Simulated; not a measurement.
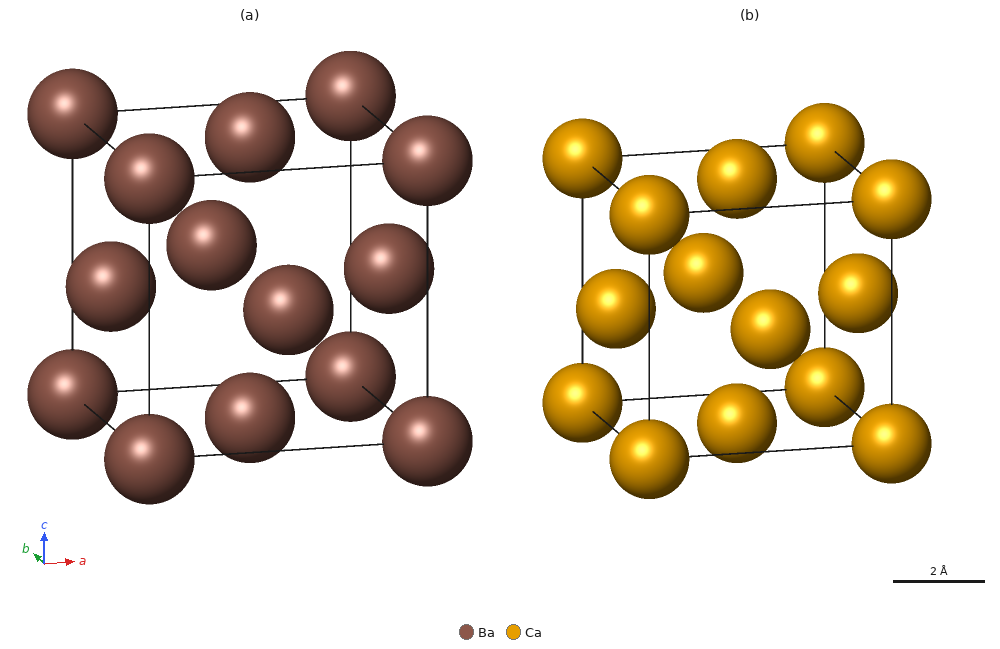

Left: crystalline Ba (set up in Fm-3m). Right: the same structure after one change, at the same scale. The picture is a spheres-only view of the conventional cell (4 times the calculation's cell), seen slightly off an axis. Lengths and directions refer to the drawn axes.

Theory: DFT PBE, scalar-relativistic, plane waves, PAW. Settings: plane-wave cutoff 420 eV; occupations gaussian; smearing width 0.1 eV; no spin polarisation. The k-mesh is chosen for each cell (12×12×12, 14×14×14).

What distinguishes the right structure from the left one?

Answer. Every barium atom is replaced by calcium, which gives Ca. Cell and atoms are relaxed again (to zero pressure within 0.1 GPa, forces under 0.01 eV/Å).

How do the computed properties respond?

Answer. The volume per atom goes from 63.85 to 42.19 Å³. Cell: a = b = c 6.345 → 5.526 Å (−12.9 %). Volume −33.9 %. The space group stays Fm-3m (No. 225). It is metallic before and after.

Of two of the runs behind this (PBE cell relaxation), the shorter needed 4.3 s of wall time and the longer 6.6 s, on one thread of Intel Xeon 6975P-C (Granite Rapids). The hosts were shared with other jobs. The program was a development build.
